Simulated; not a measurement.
```
CELL_PARAMETERS angstrom
4.81405 0.00000 0.00000
0.00000 4.81405 0.00000
0.00000 0.00000 4.81405
ATOMIC_POSITIONS crystal
Na 0.00000 0.00000 0.00000
Na 0.50000 0.50000 0.00000
Na 0.50000 0.00000 0.50000
Na 0.00000 0.50000 0.50000
H 0.50000 0.00000 0.00000
H 0.00000 0.50000 0.00000
H 0.00000 0.00000 0.50000
H 0.50000 0.50000 0.50000
```

Space group Fm-3m.

All numbers below come from an electronic-structure code, Kohn-Sham DFT of a periodic cell, PBE, built-in PAW.

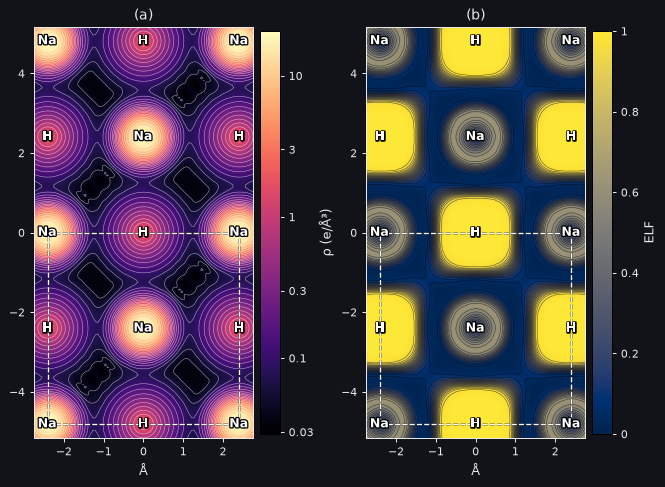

NaH. (a) valence electron density; (b) electron localisation function on the (010) plane of the conventional cell.

**What do the fields say about this system?**

The section cuts through Na and H sites. Na–H (2.41 Å): ρ is about 0.08 e/Å³ halfway; the ELF climbs to about 1 towards the hydrogen: a hydride-like H with a filled shell, bound largely ionically. Between the atoms the lowest density in this plane is 0.03 e/Å³. The features right at Na lie inside the PAW spheres, where the map follows smoothed inner orbitals and isn't to be read closely.

Run time: the PBE single point behind this (2 atoms in its input) needed 0.54 s of wall time on 2 threads of Arm Neoverse V1, with a peak memory of 0.25 GiB. The host was shared, so the time is rough. The program was a development build.
